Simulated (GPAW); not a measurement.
# CdTe (F-43m) in GPAW: settings compared, part 2 of 3

GPAW 26.7.0.

## 3. Equation of state, PBEsol+D3

Input file run.py:

```python
from ase.calculators.mixing import SumCalculator
from ase.eos import EquationOfState
from ase.io import Trajectory, read
from ase.units import GPa
from dftd3.ase import DFTD3
from gpaw import GPAW, PW, setup_paths

setup_paths.insert(0, '.')

atoms = read('POSCAR')

traj = Trajectory('eos.traj', 'w')
volumes, energies = [], []
for x in [0.94, 0.96, 0.98, 1.0, 1.02, 1.04, 1.06]:
    a = atoms.copy()
    a.set_cell(atoms.cell * x**(1 / 3), scale_atoms=True)
    calc = GPAW(mode=PW(600),
                xc='PBEsol',
                kpts={'size': (6, 6, 6), 'gamma': True},
                occupations={'name': 'fermi-dirac', 'width': 0.05},
                nbands=18,
                convergence={'density': 1e-05, 'energy': 1e-05},
                maxiter=150,
                txt=f'eos-{x:.2f}.txt')
    a.calc = SumCalculator([calc, DFTD3(method='pbesol', damping='d3zero')])
    energies.append(a.get_potential_energy())
    volumes.append(a.get_volume())
    p = -a.get_stress()[:3].mean() / GPa
    calc.write(f'eos-{x:.2f}.gpw')
    traj.write(a)
    print(f'{x:.2f} {volumes[-1]:10.4f} A^3 {energies[-1]:14.6f} eV {p:9.3f} GPa', flush=True)

v0, e0, B = EquationOfState(volumes, energies, eos='birchmurnaghan').fit()
print(f'V0 = {v0:.4f} A^3, E0 = {e0:.6f} eV, B0 = {B / GPa:.2f} GPa')
```

Input file POSCAR:

```
CdTe
1.0
    0.0000000000      3.2050000000      3.2050000000
    3.2050000000      0.0000000000      3.2050000000
    3.2050000000      3.2050000000      0.0000000000
Te Cd
1 1
Direct
    0.7500000000      0.7500000000      0.7500000000
    0.0000000000      0.0000000000      0.0000000000
```

Potentials or basis: PAW data sets generated in the run's folder for this functional, pw.

Run with:

```bash
$ gpaw-setup -f PBEsol Cd Te
$ OMP_NUM_THREADS=1 python run.py
```

The log of the run:

```text
__  _  _
 | _ |_)|_||  |
 |__||  | ||/\| - 26.7.0

Input parameters:
  mode=PW(ecut=600.0),
  convergence={'density': 1e-05, 'energy': 1e-05},
  kpts=MonkhorstPack(size=(6, 6, 6), gamma=True),
  maxiter=150,
  nbands=18,
  occupations=Occupations(name='fermi-dirac', width=0.05),
  xc=XC(name='PBEsol')

Diagonalizing LCAO Hamiltonian
Converting LCAO to pw mode

                     Te

       Cd

Atoms  # Å, Bohr magnetons
|   | symbol |        x |        y |        z |    initial magnetic moments |
|---|--------|----------|----------|----------|-----------------------------|
| 0 |     Te | 4.742526 | 4.742526 | 4.742526 | ( 0.0000,  0.0000,  0.0000) |
| 1 |     Cd | 0.000000 | 0.000000 | 0.000000 | ( 0.0000,  0.0000,  0.0000) |

Unit cell  # Å
| periodic |        x |        y |        z |  lengths |    angles |
|----------|----------|----------|----------|----------|-----------|
|      yes | 0.000000 | 3.161684 | 3.161684 | 4.471296 | 60.000000 |
|      yes | 3.161684 | 0.000000 | 3.161684 | 4.471296 | 60.000000 |
|      yes | 3.161684 | 3.161684 | 0.000000 | 4.471296 | 60.000000 |

Number of symmetries: 24
Symmetry operations  # r_c * U_cc + t_c -> r_c
|    | kind |            matrix            |
|----|------|------------------------------|
|  0 |  E   |  1, 0, 0,  0, 1, 0,  0, 0, 1 |
|  1 |  σ   |  1, 0, 0,  0, 0, 1,  0, 1, 0 |
|  2 |  σ   |  1, 0,-1,  0, 1,-1,  0, 0,-1 |
|  3 |  C3  |  1, 0,-1,  0, 0,-1,  0, 1,-1 |
|  4 |  C3  |  1,-1, 0,  0,-1, 1,  0,-1, 0 |
|  5 |  σ   |  1,-1, 0,  0,-1, 0,  0,-1, 1 |
|  6 |  σ   |  0, 1, 0,  1, 0, 0,  0, 0, 1 |
|  7 |  C3  |  0, 1, 0,  0, 0, 1,  1, 0, 0 |
|  8 |  C2  |  0, 1,-1,  1, 0,-1,  0, 0,-1 |
|  9 |  S4  |  0, 1,-1,  0, 0,-1,  1, 0,-1 |
| 10 |  C3  |  0, 0, 1,  1, 0, 0,  0, 1, 0 |
[... 125 lines left out ...]
  Backstep threshold: 4.0
  History deletion threshold: 6.0
  Fourier metric: weight=20.0, sigma=0.015

occupation numbers:
  Fermi-Dirac:
    width: 0.0500  # eV

poisson solver:
  ecut: 4800.0  # eV

xc functional:
  name: PBEsol with 2 nearest neighbor stencil

convergence criteria:
[... 6 lines left out ...]
|iter     | |      energy | eigst |  dens |
|---------|-|-------------|-------|-------|
|iter:   1| |   -5.934362 | -0.32 |       |
|iter:   2| |   -5.890935 | -2.37 | -1.27 |
|iter:   3| |   -5.717962 | -1.78 | -1.32 |
|iter:   4| |   -5.714262 | -3.37 | -1.78 |
|iter:   5| |   -5.713464 | -3.81 | -2.22 |
|iter:   6| |   -5.713476 | -5.42 | -3.00 |
|iter:   7| |   -5.713478c| -6.72 | -3.63 |
|iter:   8| |   -5.713478c| -7.83c| -4.37 |
|iter:   9| |   -5.713478c| -8.55c| -5.38c|

Converged in 9 steps
Energy contributions relative to reference atoms: (reference = -336814.218928)

Energy contributions:
  Kinetic:          22.200340
  Coulomb:         -19.850835
  Zero:              0.234834
  External:          0.000000
  Xc:               -8.297816
  Entropy:          -0.000002
  Spinorbit:         0.000000
  ----------------------------
  Free energy:      -5.713479
  Extrapolated:     -5.713478

dipole moment: (-16.214436, -16.214436, -16.214436)  # |e|*Ang

Fermi level: 4.875
Eigenvalues  # (at kpt = [0.000, 0.000, 0.000])
| band index |      eig [eV] | occ [0-2] |
|------------|---------------|-----------|
|          0 |        -7.250 |     2.000 |
|          1 |        -4.096 |     2.000 |
|          2 |        -4.096 |     2.000 |
|          3 |        -4.096 |     2.000 |
|          4 |        -3.771 |     2.000 |
|          5 |        -3.771 |     2.000 |
[... 10 lines left out ...]
|         16 |        14.388 |     0.000 |
|         17 |        14.388 |     0.000 |

Gap: 0.876 eV
Transition (v -> c):
  (s=0, k=0, n=8, [0.00, 0.00, 0.00]) -> (s=0, k=0, n=9, [0.00, 0.00, 0.00])
No difference between direct/indirect transitions

Stress tensor  # eV/Ang^3
|         x |         y |         z |
|-----------|-----------|-----------|
| -0.021432 |  0.000000 |  0.000000 |
|  0.000000 | -0.021432 |  0.000000 |
|  0.000000 |  0.000000 | -0.021432 |

# Writing to eos-0.96.gpw (mode='')
```

stdout:

```text
0.94    61.8931 A^3      -6.159423 eV     3.125 GPa
0.96    63.2099 A^3      -6.180112 eV     1.905 GPa
0.98    64.5268 A^3      -6.191329 eV     0.821 GPa
1.00    65.8437 A^3      -6.194131 eV    -0.143 GPa
1.02    67.1606 A^3      -6.189449 eV    -1.000 GPa
1.04    68.4774 A^3      -6.178126 eV    -1.761 GPa
1.06    69.7943 A^3      -6.160921 eV    -2.437 GPa
V0 = 65.6533 A^3, E0 = -6.194205 eV, B0 = 46.07 GPa
```

eos-0.94.txt:

```text
SCF iterations
|iter     | |      energy | eigst |  dens |
|---------|-|-------------|-------|-------|
|iter:   1| |   -5.901438 | -0.30 |       |
|iter:   2| |   -5.858118 | -2.36 | -1.27 |
|iter:   3| |   -5.684677 | -1.78 | -1.32 |
|iter:   4| |   -5.680775 | -3.35 | -1.77 |
|iter:   5| |   -5.679970 | -3.81 | -2.21 |
[... 42 lines left out ...]
|         16 |        14.629 |     0.000 |
|         17 |        14.629 |     0.000 |

Gap: 0.939 eV
Transition (v -> c):
  (s=0, k=0, n=8, [0.00, 0.00, 0.00]) -> (s=0, k=0, n=9, [0.00, 0.00, 0.00])
No difference between direct/indirect transitions

Stress tensor  # eV/Ang^3
|         x |         y |         z |
|-----------|-----------|-----------|
| -0.029400 | -0.000000 |  0.000000 |
| -0.000000 | -0.029400 |  0.000000 |
|  0.000000 |  0.000000 | -0.029400 |

# Writing to eos-0.94.gpw (mode='')
```

It took 50 s on 1 thread of AMD EPYC 9R45 (Zen 5), shared host; peak memory 0.28 GiB.

What came out:

```
Equilibrium volume                      : 32.83 Å³/atom
Bulk modulus                            : 46 GPa
Pressure derivative of the bulk modulus : 4.9
```

Energy against volume, from the lowest point:
```
volume (Å³/atom)  energy (meV/atom)
          30.947              17.36
          31.605               7.01
          32.263               1.40
          32.922               0.00
          33.580               2.34
          34.239               8.00
          34.897              16.60
```

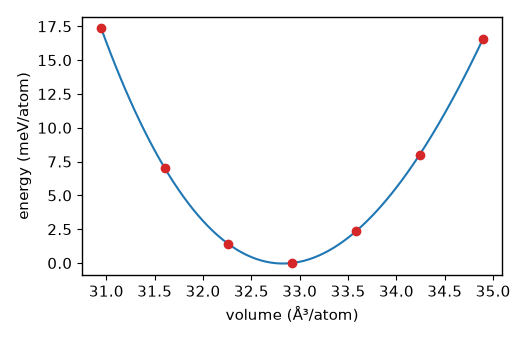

The points and the Birch-Murnaghan fit.

## 4. Equation of state, AM05+D4

Changes to run.py since step 3:

```diff
@@ -2,5 +2,6 @@
 from ase.eos import EquationOfState
-from ase.io import Trajectory, read
+from ase.io import Trajectory
+from ase.spacegroup import crystal
 from ase.units import GPa
-from dftd3.ase import DFTD3
+from dftd4.ase import DFTD4
 from gpaw import GPAW, PW, setup_paths
@@ -9,3 +10,10 @@
 
-atoms = read('POSCAR')
+# Te 4c
+# Cd 4a
+atoms = crystal(['Te', 'Cd'],
+                basis=[[0.25, 0.25, 0.25],
+                       [0.0, 0.0, 0.0]],
+                spacegroup=216, setting=1,  # F-43m
+                cellpar=[6.41, 6.41, 6.41, 90.0, 90.0, 90.0],
+                primitive_cell=True)
 
@@ -17,3 +25,3 @@
     calc = GPAW(mode=PW(600),
-                xc='PBEsol',
+                xc='AM05',
                 kpts={'size': (6, 6, 6), 'gamma': True},
@@ -24,3 +32,3 @@
                 txt=f'eos-{x:.2f}.txt')
-    a.calc = SumCalculator([calc, DFTD3(method='pbesol', damping='d3zero')])
+    a.calc = SumCalculator([calc, DFTD4(method='am05')])
     energies.append(a.get_potential_energy())
```

Potentials or basis: PAW data sets generated in the run's folder for this functional, pw.

Run with:

```bash
$ gpaw-setup -f AM05 Cd Te
$ OMP_NUM_THREADS=1 python run.py
```

The log of the run:

```text
__  _  _
 | _ |_)|_||  |
 |__||  | ||/\| - 26.7.0

Input parameters:
  mode=PW(ecut=600.0),
  convergence={'density': 1e-05, 'energy': 1e-05},
  kpts=MonkhorstPack(size=(6, 6, 6), gamma=True),
  maxiter=150,
  nbands=18,
  occupations=Occupations(name='fermi-dirac', width=0.05),
  xc=XC(name='AM05')

Diagonalizing LCAO Hamiltonian
Converting LCAO to pw mode

            Te

       Cd

Atoms  # Å, Bohr magnetons
|   | symbol |        x |        y |        z |    initial magnetic moments |
|---|--------|----------|----------|----------|-----------------------------|
| 0 |     Te | 1.580842 | 1.580842 | 1.580842 | ( 0.0000,  0.0000,  0.0000) |
| 1 |     Cd | 0.000000 | 0.000000 | 0.000000 | ( 0.0000,  0.0000,  0.0000) |

Unit cell  # Å
| periodic |        x |        y |        z |  lengths |    angles |
|----------|----------|----------|----------|----------|-----------|
|      yes | 0.000000 | 3.161684 | 3.161684 | 4.471296 | 60.000000 |
|      yes | 3.161684 | 0.000000 | 3.161684 | 4.471296 | 60.000000 |
|      yes | 3.161684 | 3.161684 | 0.000000 | 4.471296 | 60.000000 |

Number of symmetries: 24
Symmetry operations  # r_c * U_cc + t_c -> r_c
|    | kind |            matrix            |
|----|------|------------------------------|
|  0 |  E   |  1, 0, 0,  0, 1, 0,  0, 0, 1 |
|  1 |  σ   |  1, 0, 0,  0, 0, 1,  0, 1, 0 |
|  2 |  σ   |  1, 0,-1,  0, 1,-1,  0, 0,-1 |
|  3 |  C3  |  1, 0,-1,  0, 0,-1,  0, 1,-1 |
|  4 |  C3  |  1,-1, 0,  0,-1, 1,  0,-1, 0 |
|  5 |  σ   |  1,-1, 0,  0,-1, 0,  0,-1, 1 |
|  6 |  σ   |  0, 1, 0,  1, 0, 0,  0, 0, 1 |
|  7 |  C3  |  0, 1, 0,  0, 0, 1,  1, 0, 0 |
|  8 |  C2  |  0, 1,-1,  1, 0,-1,  0, 0,-1 |
|  9 |  S4  |  0, 1,-1,  0, 0,-1,  1, 0,-1 |
| 10 |  C3  |  0, 0, 1,  1, 0, 0,  0, 1, 0 |
| 11 |  σ   |  0, 0, 1,  0, 1, 0,  1, 0, 0 |
| 12 |  S4  |  0, 0,-1,  1, 0,-1,  0, 1,-1 |
| 13 |  C3  |  0, 0,-1,  0, 1,-1,  1, 0,-1 |
| 14 |  S4  |  0,-1, 1,  1,-1, 0,  0,-1, 0 |
| 15 |  C2  |  0,-1, 1,  0,-1, 0,  1,-1, 0 |
| 16 |  C3  |  0,-1, 0,  1,-1, 0,  0,-1, 1 |
| 17 |  S4  |  0,-1, 0,  0,-1, 1,  1,-1, 0 |
| 18 |  S4  | -1, 1, 0, -1, 0, 1, -1, 0, 0 |
| 19 |  C3  | -1, 1, 0, -1, 0, 0, -1, 0, 1 |
| 20 |  C3  | -1, 0, 1, -1, 1, 0, -1, 0, 0 |
| 21 |  S4  | -1, 0, 1, -1, 0, 0, -1, 1, 0 |
| 22 |  σ   | -1, 0, 0, -1, 1, 0, -1, 0, 1 |
| 23 |  C2  | -1, 0, 0, -1, 0, 1, -1, 1, 0 |

BZ-sampling:
  Number of BZ points: 216
  Number of IBZ points: 16

  Monkhorst-Pack size: [6, 6, 6]
  Monkhorst-Pack shift: [0.08333333333333333, 0.08333333333333333, 0.08333333333333333]

K-points  # in reciprocal-cell coordinates
|     |                                coordinates |     weight |
|-----|--------------------------------------------|------------|
|   0 | (  0.00000000,   0.00000000,   0.00000000) | 0.00462963 |
|   1 | (  0.16666667,   0.16666667,   0.00000000) | 0.02777778 |
[... 59 lines left out ...]
  Cd:
    name:    Cadmium
    Z:       48.0
    valence: 12
    core:    36
    charge:  0.0  # [|e|]
    compensation charges:
      type: gauss
      rc: 0.38  # [Å]
      lmax: 2
    cutoffs:
      filter: 2.12  # [Å]
      core: 2.62  # [Å]
    projectors
    | kind |    occ | energy [eV] | rcut [Å] |
    |------|--------|-------------|----------|
    |   5s |  2.000 |      -5.642 |    1.191 |
    |   5p |  0.000 |      -1.115 |    1.228 |
    |   4d | 10.000 |     -11.724 |    1.164 |
    |    s |        |      21.569 |    1.191 |
    |    p |        |      26.096 |    1.228 |
    |    d |        |      15.487 |    1.164 |

    Using partial waves for Cd as LCAO basis

Reference energy: -336686.020857  # eV

eigensolver:
  PPCG
  Converge bands: occupied
  niter=2

density mixing:
  MSR1-Mixer
  Pratt-step length: 0.05
  Maximum mixing coefficient: 0.75
  Old densities: 10
  SVD Regularization: 0.005
  Good broyden scale: 1.0
  Trust region scale: 1.0
  Backstep threshold: 4.0
  History deletion threshold: 6.0
  Fourier metric: weight=20.0, sigma=0.015

occupation numbers:
  Fermi-Dirac:
    width: 0.0500  # eV

poisson solver:
  ecut: 4800.0  # eV

xc functional:
  name: AM05 with 2 nearest neighbor stencil

convergence criteria:
[... 6 lines left out ...]
|iter     | |      energy | eigst |  dens |
|---------|-|-------------|-------|-------|
|iter:   1| |   -5.399419 | -0.32 |       |
|iter:   2| |   -5.356749 | -2.34 | -1.26 |
|iter:   3| |   -5.187194 | -1.78 | -1.30 |
|iter:   4| |   -5.184474 | -3.30 | -1.77 |
|iter:   5| |   -5.183870 | -3.78 | -2.21 |
|iter:   6| |   -5.183900 | -5.35 | -2.94 |
|iter:   7| |   -5.183903c| -6.59 | -3.57 |
|iter:   8| |   -5.183904c| -7.71c| -4.41 |
|iter:   9| |   -5.183904c| -8.41c| -5.26c|

Converged in 9 steps
Energy contributions relative to reference atoms: (reference = -336686.020857)

Energy contributions:
  Kinetic:          23.268020
  Coulomb:         -20.760386
  Zero:              0.233738
  External:          0.000000
  Xc:               -7.925274
  Entropy:          -0.000001
  Spinorbit:         0.000000
  ----------------------------
  Free energy:      -5.183904
  Extrapolated:     -5.183904

dipole moment: (-25.641049, -25.641049, -25.641049)  # |e|*Ang

Fermi level: 4.982
Eigenvalues  # (at kpt = [0.000, 0.000, 0.000])
| band index |      eig [eV] | occ [0-2] |
|------------|---------------|-----------|
|          0 |        -7.167 |     2.000 |
|          1 |        -4.045 |     2.000 |
|          2 |        -4.045 |     2.000 |
|          3 |        -4.045 |     2.000 |
|          4 |        -3.724 |     2.000 |
|          5 |        -3.724 |     2.000 |
[... 10 lines left out ...]
|         16 |        14.609 |     0.000 |
|         17 |        14.609 |     0.000 |

Gap: 0.962 eV
Transition (v -> c):
  (s=0, k=0, n=8, [0.00, 0.00, 0.00]) -> (s=0, k=0, n=9, [0.00, 0.00, 0.00])
No difference between direct/indirect transitions

Stress tensor  # eV/Ang^3
|         x |         y |         z |
|-----------|-----------|-----------|
| -0.024405 |  0.000000 |  0.000000 |
|  0.000000 | -0.024405 |  0.000000 |
|  0.000000 |  0.000000 | -0.024405 |

# Writing to eos-0.96.gpw (mode='')
```

stdout:

```text
0.94    61.8931 A^3      -5.615063 eV     4.030 GPa
0.96    63.2099 A^3      -5.643176 eV     2.808 GPa
0.98    64.5268 A^3      -5.661813 eV     1.718 GPa
1.00    65.8437 A^3      -5.671959 eV     0.745 GPa
1.02    67.1606 A^3      -5.674541 eV    -0.122 GPa
1.04    68.4774 A^3      -5.670426 eV    -0.896 GPa
1.06    69.7943 A^3      -5.660294 eV    -1.585 GPa
V0 = 66.9868 A^3, E0 = -5.674611 eV, B0 = 42.23 GPa
```

eos-0.94.txt:

```text
SCF iterations
|iter     | |      energy | eigst |  dens |
|---------|-|-------------|-------|-------|
|iter:   1| |   -5.362233 | -0.30 |       |
|iter:   2| |   -5.319734 | -2.34 | -1.26 |
|iter:   3| |   -5.149931 | -1.78 | -1.30 |
|iter:   4| |   -5.147105 | -3.29 | -1.76 |
|iter:   5| |   -5.146513 | -3.78 | -2.20 |
[... 42 lines left out ...]
|         16 |        14.845 |     0.000 |
|         17 |        14.845 |     0.000 |

Gap: 1.026 eV
Transition (v -> c):
  (s=0, k=0, n=8, [0.00, 0.00, 0.00]) -> (s=0, k=0, n=9, [0.00, 0.00, 0.00])
No difference between direct/indirect transitions

Stress tensor  # eV/Ang^3
|         x |         y |         z |
|-----------|-----------|-----------|
| -0.032302 | -0.000000 |  0.000000 |
| -0.000000 | -0.032302 |  0.000000 |
|  0.000000 |  0.000000 | -0.032302 |

# Writing to eos-0.94.gpw (mode='')
```

Wall time 57 s (1 thread of AMD EPYC 9R45 (Zen 5), shared host); peak memory 0.28 GiB.

Results:

| Quantity | Value |
| --- | --- |
| Equilibrium volume | 33.49 Å³/atom |
| Bulk modulus | 42 GPa |
| Pressure derivative of the bulk modulus | 4.8 |

Energy against volume, from the lowest point:
| volume (Å³/atom) | energy (meV/atom) |
| --- | --- |
| 30.947 | 29.74 |
| 31.605 | 15.68 |
| 32.263 | 6.37 |
| 32.922 | 1.29 |
| 33.580 | 0.00 |
| 34.239 | 2.06 |
| 34.897 | 7.12 |

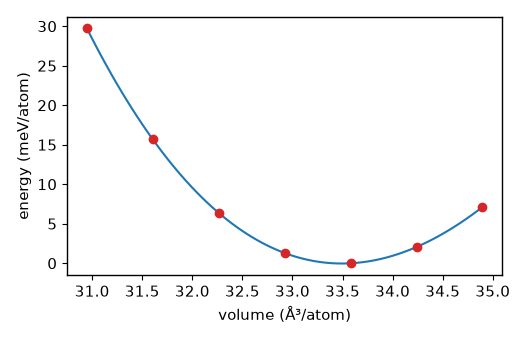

E(V) and its fit.

(Part 2 of 3 ends here.)
